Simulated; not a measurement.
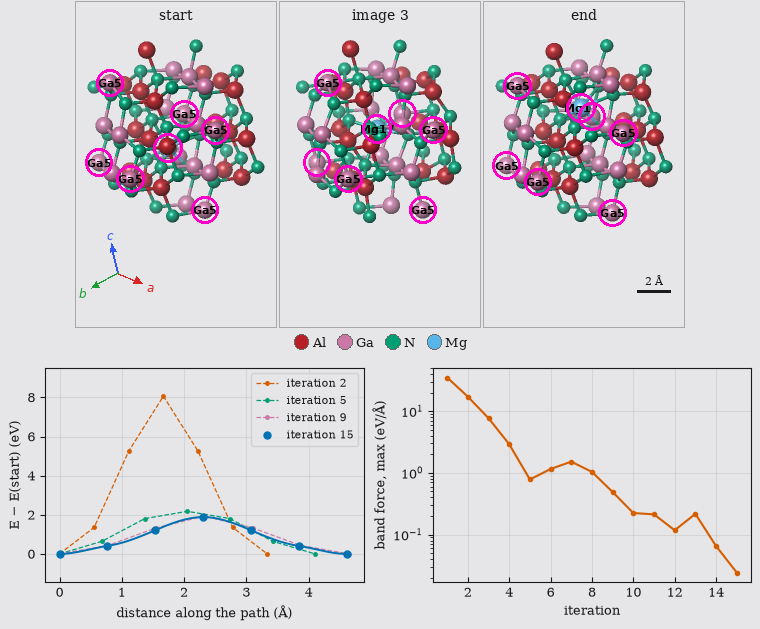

A search for the minimum-energy path of a defect cell of composition MgAl4Ga4N8 (cell charge +2) (17 atoms in the cell) by the nudged elastic band. Images are numbered from 0 (start) to 6 (end). The plot follows the band through its iterations. The picture is a ball-and-stick view of the atoms within 5.8 Å of the middle of the path, seen from a free direction. The atoms that move most are ringed. Bonds to atoms that aren't drawn are left out.

Method: DFT PBE, scalar-relativistic, plane waves, PAW. Set-up: plane-wave cutoff 420 eV; k-point mesh 2 × 2 × 2; Gaussian smearing 0.02 eV; 5 movable images; climbing image.

> Did the band converge, and can the barrier be trusted?

The run is converged, with reservations. The band converged in 15 iterations. The largest component of the band force went from 35 to 0.024 eV/Å. The climbing image converged on the top of the path. Its curvatures weren't checked. The first iteration put the highest image at 18.45 eV. The two ends have the same energy, and the highest point, image 3, lies 1.88 eV above the start.

Limits of the set-up: the periodic images lie only 6.0 Å apart, so the values are limited by the cell's size; the cell is charged, on a uniform background, and energies carry no finite-size correction.

Cost: 94 s on 4 threads of Intel(R) Xeon(R) 6975P-C (Granite Rapids), on a shared host, peak memory 1.1 GiB.
